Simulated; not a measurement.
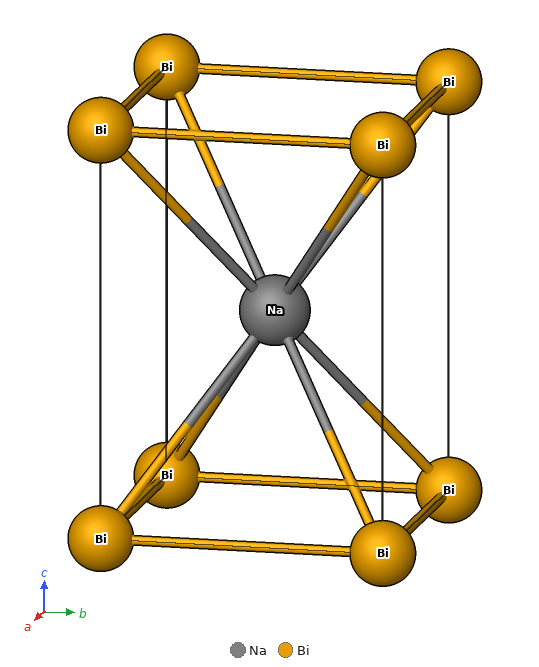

Drawn in the ball-and-stick manner and seen slightly off an axis. The wireframe shows the conventional unit cell.

NaBi, CuAu (L1₀) type, space group P4/mmm (No. 123), a = 3.424 Å, b = 3.424 Å, c = 4.955 Å, α = 90.00°, β = 90.00°, γ = 90.00°. The cell started as a structure listed in the Materials Project. Earlier steps of the study may have refined or changed the cell and positions. It went into a calculation with the program.

This one geometry was computed with an electronic-structure code (DFT, plane waves, PAW) at four levels of theory: PBE, PBE with spin-orbit coupling, PBEsol and r2SCAN.

> Which level gives the highest pressure at this volume, and what does that say about its equilibrium volume?

Highest: PBE with spin-orbit coupling (0.7 GPa), which points to the largest equilibrium volume. Lowest, with the smallest volume: PBEsol (-1.4 GPa) and r2SCAN (-0.9 GPa). Levels within 0.5 GPa of each other can't be told apart.

> How does the band gap change with the level of theory?

All levels give a metal.

> Collect the results in a table.

| level | cutoff (eV) | k-mesh of the run's cell | gap (eV) | pressure (GPa) |
| --- | --- | --- | --- | --- |
| PBE | 420 | 12×12×10 | metal | 0.0 |
| PBE with spin-orbit coupling | 420 | 12×12×10 | metal | 0.7 |
| PBEsol | 420 | 12×12×10 | metal | -1.4 |
| r2SCAN | 500 | 12×12×10 | metal | -0.9 |

Gaps are taken on the k-mesh or band path of each run.

Wall times with 2 atoms in the input: PBEsol single point, 36 s; PBE single point, 37 s; r2SCAN single point, 80 s; PBE single point with spin-orbit coupling, 95 s. They ran on one thread (processor not recorded). Launch command: `dft run input.yaml --threads 1 --pin off --max-ram 2560MiB --backend cpu --events-out ev --progress --plain --runs-dir out`. The times give a sense of scale, and aren't a controlled comparison. The program was a development build.
